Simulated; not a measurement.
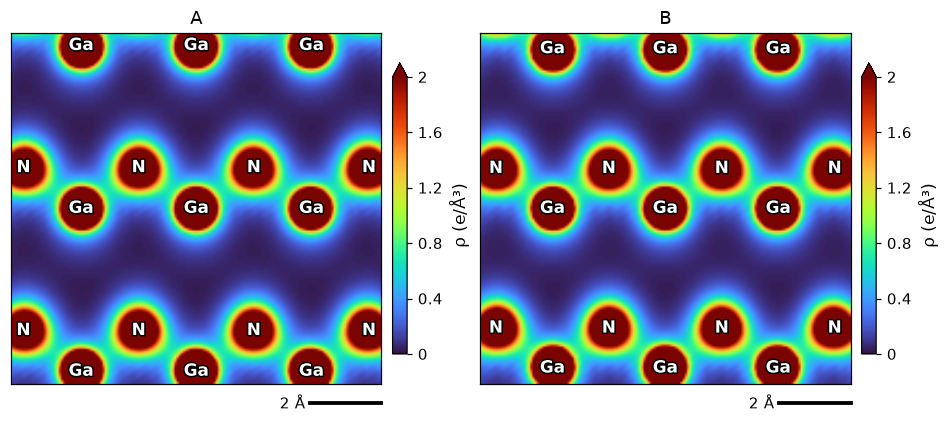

GaN. The valence charge density (pseudo) of two cells that differ in size, on the (101̄) plane of each (indices in the axes of the calculation cell), at one length scale and on one colour scale; one has 11.2 and the other 11.9 Å³ an atom.

All numbers below come from Kohn-Sham DFT of a periodic cell, B3LYP, built-in PAW.

Core electrons are frozen (PAW), and the valence fields are smoothed inside the atomic spheres.

Which panel shows the smaller cell, and what does the compression change?

Answer. Panel B is the smaller cell, by 6 % in volume. From the larger cell to the smaller, the shortest Ga–N contact goes from 1.98 to 1.94 Å, and the density at its midpoint from 0.71 to 0.76 e/Å³; the pressure goes from −3.3 to 8 GPa; the Kohn–Sham gap goes from 3.1 eV to 3.6 eV.

Time and hardware: of two timed runs behind this (B3LYP single point; inputs of 2 atoms), the shorter needed 7.5 s of wall time and the longer 7.8 s, on 2 threads of Arm Neoverse V1. The hosts were shared, so the times are rough. The program was a development build.
